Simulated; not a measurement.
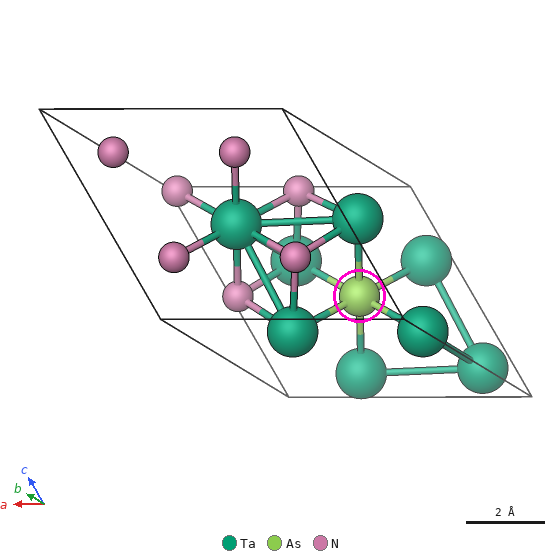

The image is a ball-and-stick drawing of a crystal, viewed from a general direction. The frame is the supercell; atoms at its boundary are shown with their periodic copies. The host is TaN, in a cell of 16 sites, and the cell is neutral. A ring marks the defect's site.

**How does this supercell depart from the perfect host?**

Arsenic on a nitrogen site (a substitutional impurity). It is bonded to six Ta in an octahedral arrangement at about 2.4 Å. Some metal-metal contacts may not be counted.

The atoms were relaxed in the host's cell with DFT PBE, scalar-relativistic, plane waves, PAW.

Time and hardware: the PBE relaxation behind this (16 atoms in its input) took 39 s of wall time on 4 threads of Arm Neoverse V2, with a peak memory of 0.91 GiB. The machine was shared, and the program was a development build.
